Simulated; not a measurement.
System: GaGeTe, space group R-3m (No. 166), 6 atoms in the primitive cell; a = 4.072 Å, c = 36.015 Å (hexagonal axes). Run without spin-orbit coupling: r2SCAN, built-in PAW, 8×8×8 k mesh, 500 eV cutoff, Fermi-Dirac smearing of 0.05 eV. Run with it: r2SCAN, built-in PAW, 6×6×6 k mesh, 500 eV cutoff, Fermi-Dirac smearing of 0.05 eV. Neither carries moments.

Without spin-orbit coupling the direct gaps are 0.60 eV at Z and 1.39 eV at Γ.

Question: What does spin-orbit coupling change near the gap?

Answer: The vertical gap goes from 0.60 to 0.52 eV at Z and from 1.39 to 1.26 eV at Γ.

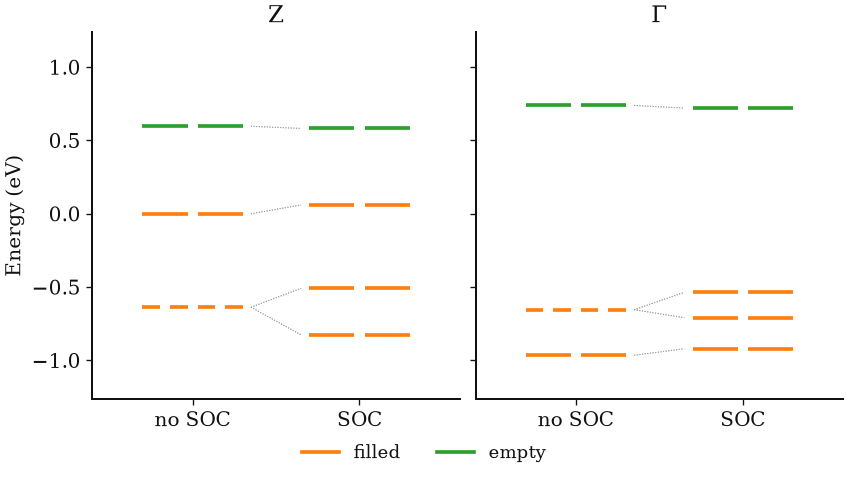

Levels at Z and Γ, each bar one state with spin counted. Zero is the valence top without spin-orbit coupling, and the two sets are aligned on the mean of the six top valence states at Z. In reduced coordinates of the cell that was run, Z is (0.5, 0.5, 0.5).

The PAW data sets were made with another functional. LDA, GGA and most meta-GGA functionals understate gaps. The cell is a database's computed one.

Wall time of the runs with 6 atoms in the input: r2SCAN band structure, 61 s on 2 threads of AMD EPYC 7R43 (Zen 3); r2SCAN band structure with spin-orbit coupling, 16 min on 2 threads of Arm Neoverse V1. This isn't a like-for-like benchmark. The hosts were shared, so the times are rough. The program was a development build.
